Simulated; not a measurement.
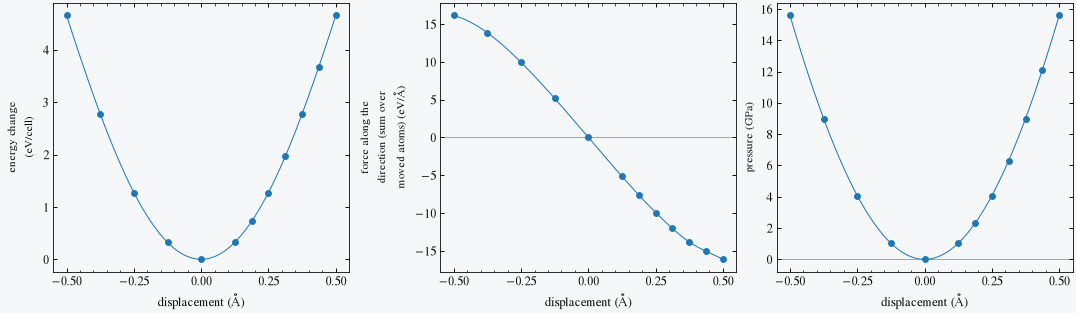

The figure shows the energy change, force along the direction (sum over moved atoms) and pressure against displacement for MoS₂, space group P6_3/mmc (No. 194).

Structure:
```xyz
6
Lattice="3.1414 0.0000 0.0000 -1.5707 2.7206 0.0000 0.0000 0.0000 12.5788" Properties=species:S:1:pos:R:3 pbc="T T T"
Mo    0.0000    1.8137    3.1447
Mo    1.5707    0.9069    9.4341
S     0.0000    1.8137    7.8750
S     1.5707    0.9069    1.5856
S     0.0000    1.8137   10.9932
S     1.5707    0.9069    4.7038
```

Calculation: all atoms of one element of a crystal moved along a line, all else fixed, by plane-wave density functional theory with PAW datasets, free energies less that of the undisturbed cell, pressure positive in compression; scalar-relativistic. Level: PBEsol, no spin polarisation.

- wave cutoff: 420 eV
- k mesh: 12×12×2
- occupations: Gaussian
- smearing width: 0.05 eV
- k shift: (0, 0, 0) (mesh steps)
- start: relaxed
- moved element: Mo
- direction: (0, 1, 0) (Cartesian unit vector)

The points at displacement −0.375, −0.125, 0.25 and 0.5 follow from computed ones by symmetry.

### Does the undistorted structure sit at the bottom of the curve?

Yes: the energy rises on both sides of the starting structure, which is therefore a minimum along this path.

### What does the force along the direction (sum over moved atoms) do across the range?

It falls from 16.1 eV/Å at displacement −0.5000 Å to −16.1 eV/Å at 0.5000 Å, and changes sign near 0.00 Å.

Limits of the calculation: gap closes along the scan on a mesh chosen for the insulator.

The computed values:

```
displacement (Å)  energy change (eV/cell)  force along the direction (sum over moved atoms) (eV/Å)  pressure (GPa)
         -0.5000                     4.65                                                     16.1            15.6
         -0.3750                     2.78                                                     13.8             9.0
         -0.2500                     1.27                                                      9.9             4.1
         -0.1250                     0.32                                                      5.2             1.0
          0.0000                     0.00                                                      0.0             0.0
          0.1250                     0.32                                                     -5.2             1.0
          0.1875                     0.72                                                     -7.6             2.3
          0.2500                     1.27                                                     -9.9             4.1
          0.3125                     1.96                                                    -12.1             6.3
          0.3750                     2.78                                                    -13.8             9.0
          0.4375                     3.68                                                    -15.1            12.1
          0.5000                     4.65                                                    -16.1            15.6
```

Timing: 7 of the runs behind this (PBEsol single point; inputs of 6 atoms) needed 4.8 to 20 s of wall time each (median 17 s), on one thread of Intel Xeon Platinum 8488C (Sapphire Rapids). Launch command: `dft run input.yaml --threads 1 --pin off --max-ram 2560MiB --backend cpu --events-out ev --progress --plain --runs-dir out`. The hosts were shared with other jobs. The program was a development build.
